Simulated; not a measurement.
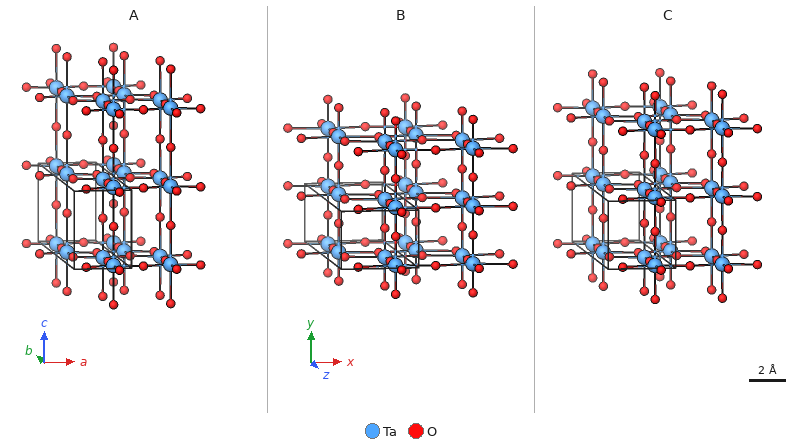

Energy scan for a crystal of Ta₂O₅ (P2/m), in which the cell is strained along x and oppositely along y, with the atoms kept at their fractional coordinates. x, y and z are the Cartesian axes of the input. A ball-and-stick model of the conventional cell (2 times the calculation's cell), repeated 2 × 1 × 2 with one cell outlined, seen along the b axis, with a slight tilt. Lengths and directions refer to the drawn axes.

Theory: DFT r2SCAN, scalar-relativistic, plane waves, PAW. Set-up: plane-wave cutoff 500 eV; k-point mesh 6 × 6 × 4; occupations gaussian; smearing width 0.05 eV; no spin polarisation. Energies (free energies at the smearing named) are counted from the relaxed crystal.

Question: Order these geometries by energy, lowest first.

Answer: Lowest first: C (the strain 0.00, 0 meV/atom), A (the strain −0.15, 1161 meV/atom), B (the strain 0.15, 1469 meV/atom). Over the whole scan: the lowest computed point lies at the strain 0.00 (0 meV/atom). The end points stand at 1161 meV/atom (−0.15) and 1469 meV/atom (0.15). The distortion keeps the space group P2/m. At the strain −0.15 the cell of the drawing goes a 3.838 → 3.262 Å, c 3.858 → 4.437 Å, γ 90.0° → 89.8°.

Cost: 10 of the runs behind this (r2SCAN single point; inputs of 7 atoms) needed 9.2 to 17 s of wall time each (median 13 s), on 2 threads of Intel Xeon 6975P-C (Granite Rapids) or Intel Xeon Platinum 8259CL (Skylake/Cascade Lake). The hosts were shared, and the program was a development build.
